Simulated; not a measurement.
**MgTe (Fm-3m): charge-density difference against the sublattices**

Wanted for MgTe (Fm-3m): a charge-density difference against the sublattices.

Computed with an electronic-structure code through its Python package. Level of theory: DFT PBEsol, plane waves, PAW.

### 1 Starting point

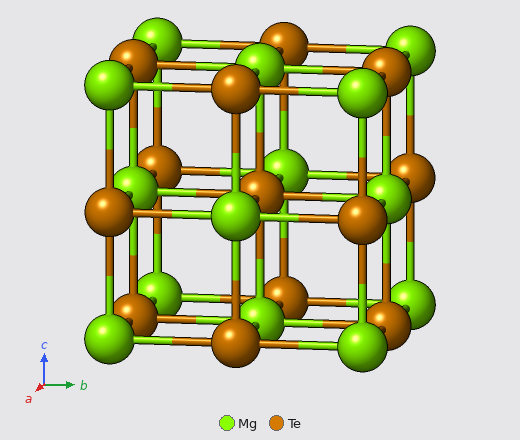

The starting structure, viewed slightly off an axis; magnesium green, tellurium orange. The cell is the conventional one. Atoms on cell faces are repeated.

The script holds or builds the structure itself.

### 2 Script

File mgte_drho.py:

```python
"""Density of MgTe less that of its sublattices."""

import warnings

import dft
import numpy as np

VECTORS = np.array([
    [0.0, 2.972395, 2.972395],
    [2.972395, 0.0, 2.972395],
    [2.972395, 2.972395, 0.0],
])
SITES = [
    ("Mg", (0.0, 0.0, 0.0)),
    ("Te", (0.5, 0.5, 0.5)),
]


def on_lattice(cell):
    crystal = dft.Crystal(lattice=dft.Lattice.of(cell))
    for symbol, position in SITES:
        crystal = crystal.atom(symbol, position)
    return crystal

warnings.simplefilter("ignore", dft.DeckWarning)

# one cutoff and one grid for all runs, so that the fields can be subtracted
def solve(crystal):
    return (
        crystal.calculation()
        .functional("PBEsol")
        .occupations("Marzari-Vanderbilt")
        .basis(460, grid_basis="typed")
        .kpoints(5, 5, 5)  # sampling of the Brillouin zone
        .density()
        .run(threads=1)
    )


whole = solve(on_lattice(VECTORS))
difference = whole.density().channels[0].density_e_per_ang3.copy()
binding = whole.report["free_energy_ev"]
for element in ["Mg", "Te"]:
    part = dft.Crystal(lattice=dft.Lattice.of(VECTORS))
    for symbol, position in SITES:
        if symbol == element:
            part = part.atom(symbol, position)
    alone = solve(part)
    difference -= alone.density().channels[0].density_e_per_ang3
    binding -= alone.report["free_energy_ev"]
    print(f"{element} sublattice: {alone.report['n_electrons']:g} electrons, {alone.report['n_iterations']} iterations")

voxel = abs(np.linalg.det(VECTORS)) / difference.size
print(f"energy of the crystal less its unpolarised sublattices: {binding / len(SITES):.4f} eV/atom")
print(f"net charge of the difference {difference.sum() * voxel:.5f} e, charge moved {0.5 * np.abs(difference).sum() * voxel:.3f} e")
print(f"extremes {difference.min():.4f} and {difference.max():.4f} e/A^3")
for (symbol, position) in SITES:
    index = tuple(int(round(p * n)) % n for p, n in zip(position, difference.shape))
    print(f"  change of the pseudo-density at the grid point nearest {symbol}: {difference[index]:+.4f} e/A^3")
profile = difference.mean(axis=(0, 1))
print("planar mean along the third vector:", np.round(profile[:: max(len(profile) // 12, 1)], 4))
```

### 3 The calls as engine input

The package turns the script's settings into the engine's input (first run):

```yaml
crystal:
  lattice:
    - [0.0, 2.972395, 2.972395]
    - [2.972395, 0.0, 2.972395]
    - [2.972395, 2.972395, 0.0]
  atoms:
    - { symbol: Mg, position: [0.0, 0.0, 0.0] }
    - { symbol: Te, position: [0.5, 0.5, 0.5] }
basis:
  ecutwfc: 460.0
  fft_grid_basis: typed
kpoints:
  mp_grid:
    grid: [5, 5, 5]
hamiltonian:
  xc: pbesol
scf:
  occupations:
    method: cold
output:
  write_density: true
```

### 4 The run

Started as:

```
python mgte_drho.py
```

The log of the run:

```text
Mg sublattice: 10 electrons, 5 iterations
Te sublattice: 16 electrons, 6 iterations
energy of the crystal less its unpolarised sublattices: -2.1304 eV/atom
net charge of the difference 0.00000 e, charge moved 0.432 e
extremes -0.0310 and 0.0627 e/A^3
  change of the pseudo-density at the grid point nearest Mg: -0.0173 e/A^3
  change of the pseudo-density at the grid point nearest Te: +0.0273 e/A^3
planar mean along the third vector: [-0.0134 -0.011  -0.0049  0.0021  0.0066  0.0067  0.0045  0.0027  0.0027
  0.0045  0.0067  0.0066  0.0021 -0.0049 -0.011 ]
```

Wall time 2.3 s (1 thread of Arm Neoverse V1, shared host); peak memory 0.34 GiB.

### 5 Inputs of later runs

The engine's inputs for the other runs:

Run 2, against run 1:

```diff
@@ -8 +7,0 @@
-    - { symbol: Te, position: [0.5, 0.5, 0.5] }
```

Run 3, against run 1:

```diff
@@ -7 +6,0 @@
-    - { symbol: Mg, position: [0.0, 0.0, 0.0] }
```

### 6 The engine's runs

From the records of these 3 runs:

```
run          system  energy (eV/atom)  volume (Å³/atom)  SCF cycles  CPU time (s)
  1  MgTe (2 atoms)        -4407.5949             26.26           6          0.67
  2     Mg (1 atom)        -1911.0461             52.52           5          0.31
  3     Te (1 atom)        -6899.8827             52.52           6          0.49
```

Energies are free energies F = E - TS of the smeared occupations. Totals carry meaning only in balanced differences at one level of theory.

### 7 Summary of results

```
                    quantity            value
                charge moved          0.432 e
crystal less its sublattices  -2.1304 eV/atom
               runs compared                3
```

What this shows: All 3 runs converged (5 to 6 cycles). Caveats:
- Grid values close to the nuclei reflect the PAW or pseudopotential construction, not the all-electron fields.
- The structure comes from a database of computed cells and needn't be a stable or known phase.
- Charge moved counts every rearrangement, bonding and polarisation too, and is no transfer between atoms; the bare sublattices are artificial references.
